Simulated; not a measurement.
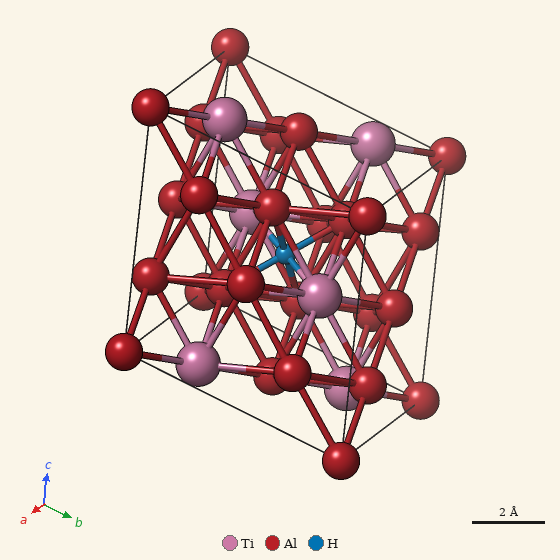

Ball-and-stick representation of a periodic structure, projected slightly off an axis. Lines trace the edges of the supercell. The host is TiAl3, in a cell of 16 sites, and the cell is neutral.

### How does this supercell depart from the perfect host?

An interstitial hydrogen atom. It is bonded to four Al and two Ti in an octahedral arrangement (about 2.0 Å to Al, 2.0 Å to Ti).

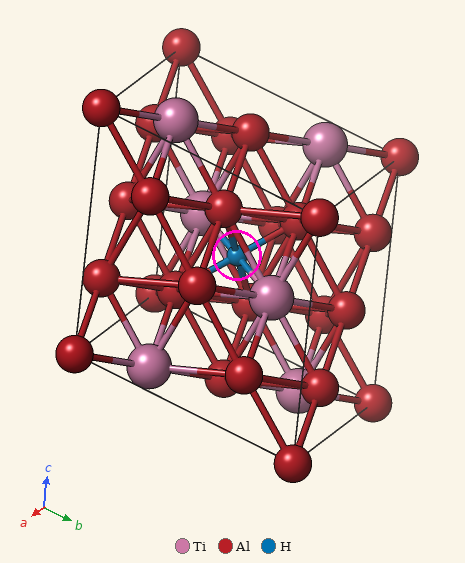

The same cell with a ring at the defect's site.

The atoms were relaxed in the host's cell with DFT PBE, scalar-relativistic, plane waves, PAW.

Cost: the PBE relaxation behind this took 22 s on 4 threads of Intel Xeon at 2.5 GHz (Skylake/Cascade Lake). Shared machine; development build.
